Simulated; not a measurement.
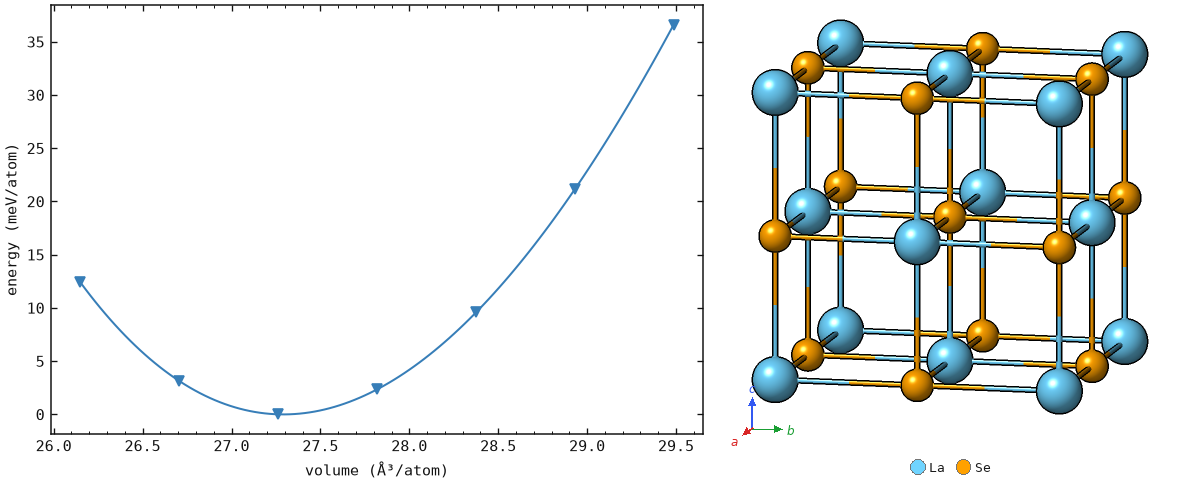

The plot gives the computed energy against volume for LaSe, space group Fm-3m (No. 225). The conventional cell is drawn beside the plot.

The given structure:
```yaml
crystal:
  lattice:
    - [0.00000, 3.03000, 3.03000]
    - [3.03000, 0.00000, 3.03000]
    - [3.03000, 3.03000, 0.00000]
  atoms:
    - { symbol: La, position: [0.00000, 0.00000, 0.00000] }
    - { symbol: Se, position: [0.50000, 0.50000, 0.50000] }
```

Method: plane-wave DFT, spinors without magnetism; energies at scaled volumes of the given cell, shape and fractions fixed, counted from the fit's minimum, third-order Birch-Murnaghan fit. Level: PBEsol, spin-orbit coupling, no spin polarisation.

- k mesh: 8×8×8
- occupations: Fermi–Dirac
- smearing width: 0.1 eV
- potentials: built-in PAW
- wave cutoff: 420 eV
- density cutoff: 1680 eV

From this curve and the settings, what does the calculation give for the pressure at the same points?

The pressure falls from 3.62 GPa at volume 26.15 Å³/atom to −4.97 GPa at 29.49 Å³/atom, and changes sign near 27.30 Å³/atom.

```tsv
volume (Å³/atom)	pressure (GPa)
26.15	3.62
26.71	1.75
27.26	0.09
27.82	-1.40
28.37	-2.73
28.93	-3.92
29.49	-4.97
```

Run time: the PBEsol equation of state with spin-orbit coupling behind this (2 atoms in its input) took 39 s of wall time on 2 threads of Arm Neoverse V2. The host was shared, and the program was a development build.
